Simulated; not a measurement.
## What a change does: single-point calculation on WN2

System: WN2 (3 atoms in the cell).
Method of run A: DFT PBEsol, scalar-relativistic, plane waves, PAW, no spin polarisation.

The structure derives from a Materials Project entry. Text and figures count atoms from 1; the logs count them from 0 in places.

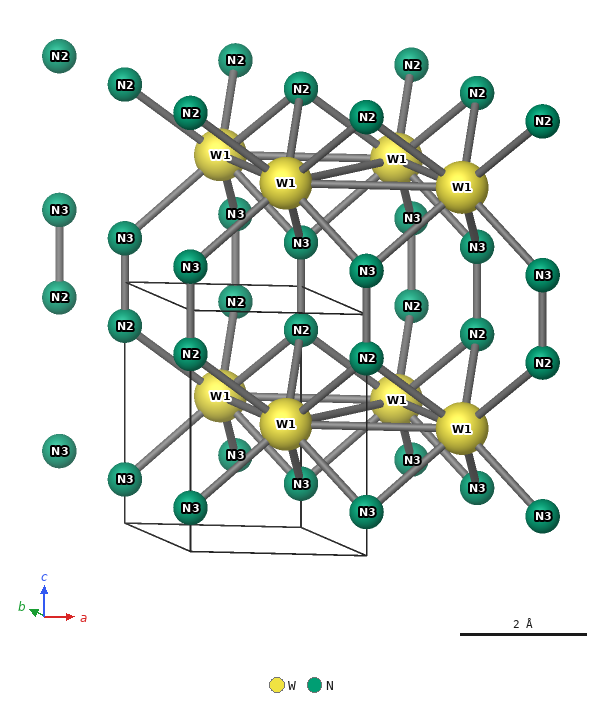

**Figure 1.** The structure as given in the input (ball-and-stick view of the cell of the calculation, repeated 2 × 2 × 2, seen slightly off an axis; atoms are numbered from 1 in the order of the input).

Input, run A:
```yaml
crystal:
  lattice:
    - [2.828436283, 0.0, 0.0]
    - [-1.4142181415, 2.5079325013, 0.0]
    - [0.0, 0.0, 3.8891751299]
  atoms:
    - { symbol: W, position: [0.6666666667, 0.3333333333, 0.5] }
    - { symbol: "N", position: [1.0, 0.0, 0.8187719385] }
    - { symbol: "N", position: [1.0, 0.0, 0.1812280615] }
basis:
  ecutwfc: 520.0
kpoints:
  mp_grid: { grid: [12, 12, 8] }
hamiltonian:
  xc: pbesol
scf:
  occupations: { method: gaussian, width: 0.05 }
output:
  forces: true
  stress: true
  eigenvalues: true
```

Launched with:
```bash
dft run input.yaml --threads 1 --pin off --max-ram 2048MiB --backend cpu --events-out ev --progress --plain --runs-dir out
```

Hardware: 1 thread of AMD EPYC (Zen 3), 32 GiB of memory available, shared host.

Output, shortened to warnings, some set-up lines, iterations and results (run A):
```
Basis set: ecut = 520 eV, 739 PW (Γ), exchange–correlation on 48×48×60 points (8 copies of the dense FFT grid, shifted against one another)
Symmetry: 4 space group operations
k-points: 215 of 1152 (time reversal used)
Initial density: superposition of atomic densities (neutral atoms: chi_scale 0, normalization atom), corrected by the library's trained network
[...]
SCF iter   1: F=—  HF=-11014.941735 eV  |F-HF|=—  |Δ(HF+E_count)|=         —  Δρ=2.13e-2  dr2=1.07e-1  ethr=1.77e-3  ⟨swp⟩=6.0  Hψ=18503  notcnv=0
SCF iter   2: F=—  HF=-11014.923943 eV  |F-HF|=—  |Δ(HF+E_count)|=   1.78e-2  Δρ=7.77e-3  dr2=1.46e-2  ethr=4.47e-4  ⟨swp⟩=2.0  Hψ=5864  notcnv=0
SCF iter   3: F=—  HF=-11014.921597 eV  |F-HF|=—  |Δ(HF+E_count)|=   2.35e-3  Δρ=9.01e-4  dr2=1.10e-4  ethr=6.07e-5  ⟨swp⟩=2.5  Hψ=4987  notcnv=0
SCF iter   4: F=—  HF=-11014.921595 eV  |F-HF|=—  |Δ(HF+E_count)|=   2.22e-6  Δρ=1.37e-4  dr2=4.67e-6  ethr=4.59e-7  ⟨swp⟩=2.3  Hψ=5529  notcnv=0
SCF iter   5: F=—  HF=-11014.921589 eV  |F-HF|=—  |Δ(HF+E_count)|=   6.29e-6  Δρ=4.02e-5  dr2=1.65e-7  ethr=1.95e-8  ⟨swp⟩=2.0  Hψ=5125  notcnv=0
SCF iter   6: F=-11014.921589 eV  HF=-11014.921589 eV  |F-HF|=4.17e-10  |Δ(HF+E_count)|=   3.51e-9  Δρ=8.04e-6  dr2=4.52e-9  ethr=4.17e-10  ⟨swp⟩=6.2  Hψ=16258  notcnv=0
SCF 1 converged in 6 iterations: F = -11014.921589 eV  dr2 = 4.52e-9
SCF converged after 6 iterations
Free energy (F): -11014.921589 eV
Harris-Foulkes:  -11014.921589 eV  (|F-HF|=4.17e-10)
Internal energy: -11014.921589 eV  (E = F + TS)
E sigma→0 (E₀):  -11014.921589 eV
Fermi energy:    19.018131 eV
--- Per-component energies (eV) ---
  E_band       = -71.541980
  E_kinetic    = 718.422202
  E_local      = -1030.651668  (includes V_loc(G=0)·N_el)
  E_nonlocal   = 93.390338
  E_hartree    = 352.727573
  E_xc         = -385.583911
  E_vxc        = -392.353755  (∫ρ·V_xc dr)
  E_paw        = -8681.251737  (= ΣΔE_a)
  E_vpaw       = -165.805205  (= ΣTr[D̂ρ^β])
  E_aug_tail   = -0.000011  (compensation charges beyond the density's cutoff)
  E_ewald      = -2082.252364
  E_core_change = 0.277990  (= ΣΔE_core)
  E_smearing   = -0.000000  (= −TS)
  E_closure    = 0.000000  (closes the sum)
  Σ components = -11014.921589   (vs F -11014.921589, Δ=0.00e0)
--- Forces (eV/Å), atoms counted from 1 ---
  atom   1  W     -0.00000000     0.14692593     0.00000000
  atom   2  N      0.00000000    -0.07346551     0.30064871
  atom   3  N      0.00000000    -0.07346551    -0.30064871
  max |Σ_I F_I| component: 5.10e-6 eV/Å
--- Stress (GPa, compression-positive) ---
       16.544848       0.000000       0.000000
        0.000000       5.238222       0.000000
        0.000000       0.000000       4.698539
  P = ⅓ Tr σ = 8.8272 GPa (88.272 kbar)
```

The input of run B differs as follows (lines with − go, lines with + come):
```diff
-    - [2.828436283, 0.0, 0.0]
-    - [-1.4142181415, 2.5079325013, 0.0]
+    - [2.6931972388, 0.0, 0.0]
+    - [-1.3465986194, 2.5079325013, 0.0]
```

What does this change do to the results?

With the same functional and potentials, run B lies 101.5 meV per atom higher. The gap on the mesh goes from 1.11 to 0.95 eV. The pressure goes from 8.83 to 31.27 GPa. The largest force goes from 0.309 to 1.087 eV/Å. The volume per atom goes from 9.20 to 8.76 Å³. The number of SCF iterations is the same. The plane waves at Γ go from 739 to 715.

Output, shortened to warnings, some set-up lines, iterations and results (run B):
```
Basis set: ecut = 520 eV, 715 PW (Γ), exchange–correlation on 48×48×60 points (8 copies of the dense FFT grid, shifted against one another)
Symmetry: 4 space group operations
k-points: 215 of 1152 (time reversal used)
Initial density: superposition of atomic densities (neutral atoms: chi_scale 0, normalization atom), corrected by the library's trained network
[...]
SCF iter   1: F=—  HF=-11014.642197 eV  |F-HF|=—  |Δ(HF+E_count)|=         —  Δρ=2.42e-2  dr2=1.27e-1  ethr=1.77e-3  ⟨swp⟩=6.0  Hψ=18632  notcnv=0
SCF iter   2: F=—  HF=-11014.619945 eV  |F-HF|=—  |Δ(HF+E_count)|=   2.23e-2  Δρ=8.73e-3  dr2=1.66e-2  ethr=5.29e-4  ⟨swp⟩=2.0  Hψ=5853  notcnv=0
SCF iter   3: F=—  HF=-11014.617103 eV  |F-HF|=—  |Δ(HF+E_count)|=   2.84e-3  Δρ=9.54e-4  dr2=1.07e-4  ethr=6.92e-5  ⟨swp⟩=2.4  Hψ=5104  notcnv=0
SCF iter   4: F=—  HF=-11014.617102 eV  |F-HF|=—  |Δ(HF+E_count)|=   7.86e-7  Δρ=1.42e-4  dr2=5.12e-6  ethr=4.48e-7  ⟨swp⟩=2.4  Hψ=5676  notcnv=0
SCF iter   5: F=—  HF=-11014.617097 eV  |F-HF|=—  |Δ(HF+E_count)|=   5.20e-6  Δρ=4.13e-5  dr2=1.75e-7  ethr=2.13e-8  ⟨swp⟩=2.1  Hψ=5145  notcnv=0
SCF iter   6: F=-11014.617097 eV  HF=-11014.617097 eV  |F-HF|=5.68e-10  |Δ(HF+E_count)|=   8.23e-9  Δρ=7.74e-6  dr2=4.50e-9  ethr=4.17e-10  ⟨swp⟩=6.1  Hψ=16346  notcnv=0
SCF 1 converged in 6 iterations: F = -11014.617097 eV  dr2 = 4.50e-9
SCF converged after 6 iterations
Free energy (F): -11014.617097 eV
Harris-Foulkes:  -11014.617097 eV  (|F-HF|=5.68e-10)
Internal energy: -11014.617097 eV  (E = F + TS)
E sigma→0 (E₀):  -11014.617097 eV
Fermi energy:    19.958569 eV
--- Per-component energies (eV) ---
  E_band       = -48.024624
  E_kinetic    = 724.374454
  E_local      = -994.568807  (includes V_loc(G=0)·N_el)
  E_nonlocal   = 94.007133
  E_hartree    = 344.630151
  E_xc         = -387.283109
  E_vxc        = -394.556710  (∫ρ·V_xc dr)
  E_paw        = -8681.912383  (= ΣΔE_a)
  E_vpaw       = -166.541977  (= ΣTr[D̂ρ^β])
  E_aug_tail   = -0.000017  (compensation charges beyond the density's cutoff)
  E_ewald      = -2114.142509
  E_core_change = 0.277990  (= ΣΔE_core)
  E_smearing   = -0.000000  (= −TS)
  E_closure    = 0.000000  (closes the sum)
  Σ components = -11014.617097   (vs F -11014.617097, Δ=0.00e0)
--- Forces (eV/Å), atoms counted from 1 ---
  atom   1  W      0.00000000     0.58883700     0.00000000
  atom   2  N     -0.00000000    -0.29442650     1.04687231
  atom   3  N     -0.00000000    -0.29442650    -1.04687231
  max |Σ_I F_I| component: 1.60e-5 eV/Å
--- Stress (GPa, compression-positive) ---
       59.942524       0.000000       0.000000
        0.000000      17.391205       0.000000
        0.000000       0.000000      16.477316
  P = ⅓ Tr σ = 31.2703 GPa (312.703 kbar)
```

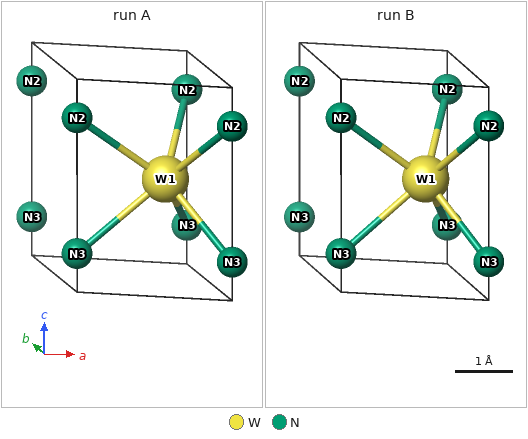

**Figure 2.** The two input geometries at one scale (ball-and-stick view of the cell of the calculation, seen slightly off an axis). The atoms keep their places relative to the cell (all moves are under 0.005 Å). The volume changes by −4.8 %, with a 2.828 → 2.693 Å (−4.8 %), b 2.879 → 2.847 Å (−1.1 %), c stays at 3.889 Å, γ 119.4° → 118.2°. Among the contacts that change: W1–W1 2.828 → 2.693 Å, W1–N2 2.058 → 2.012 Å.

The two runs side by side:

```tsv
quantity	run A	run B
outcome	converged	converged
free energy per atom (eV)	−3671.6405	−3671.5390
gap on the mesh (eV)	1.11	0.95
pressure (GPa)	8.83	31.27
volume per atom (Å³)	9.20	8.76
largest force (eV/Å)	0.309	1.087
SCF iterations	6	6
irreducible k-points	215	215
plane waves at Γ	739	715
wall time (shared host)	12 s	8.9 s
```

For both runs: Spin–orbit coupling is left out, which matters for W.
